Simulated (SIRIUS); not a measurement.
**NiO: density, localisation and related maps**

```yaml
crystal:
  lattice:
    - [2.08590, -2.08590, 0.00000]
    - [-2.08590, 0.00000, -2.08590]
    - [4.17180, 4.17180, -4.17180]
  atoms:
    - { symbol: Ni, position: [0.33333, 0.66667, 0.66908] }
    - { symbol: Ni, position: [0.66667, 0.33333, 0.33575] }
    - { symbol: Ni, position: [0.00000, 0.00000, 0.00241] }
    - { symbol: O, position: [0.67107, 0.33567, 0.82792] }
    - { symbol: O, position: [0.33774, 0.66900, 0.16126] }
    - { symbol: O, position: [0.00440, 0.00234, 0.49459] }
```

Space group Cm; spin-polarised.

The calculation used Kohn-Sham DFT of a periodic cell, PBEsol, all-electron FP-LAPW (SIRIUS).

The calculation treats all electrons.

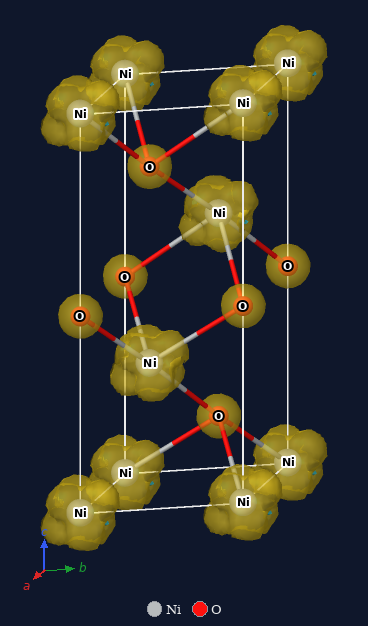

Figure 1. Isosurfaces of the spin density (up minus down) at +0.2 (yellow) and −0.2 e/Å³ (cyan), seen slightly off an axis. Sticks mark near contacts.

### Describe the spin distribution.

The largest spin moments sit on Ni: +1.1 μB (×3) in one cell of 6 atoms, with smaller moments on other sites: O (up to +0.18 μB): parallel main moments, as they must be, since the calculation's own cell holds one magnetic site. The cell of the calculation (2 atoms) carries 1.4 μB of net spin moment.

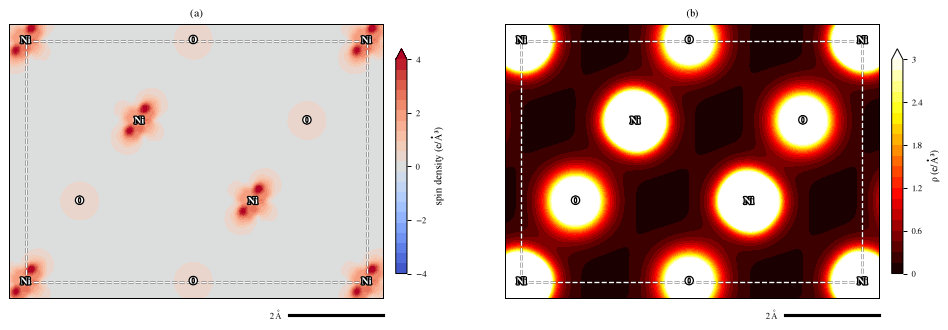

Figure 2. (a) spin density; (b) electron density on the (110) plane of the cell of the magnetic structure.

### Describe what can be read from this map.

- Atoms in the plane: Ni and O.
- Ni–O (2.06 Å): the density is about 0.49 e/Å³ at the midpoint.
- Ni–O (2.11 Å): the density is about 0.43 e/Å³ at the midpoint.
- Between the atoms the lowest density in this plane is 0.08 e/Å³.

Time and hardware: a run of the PBEsol single point behind this (2 atoms in its input) took 15 min on one thread of Arm Neoverse V2. The host was shared with other jobs.
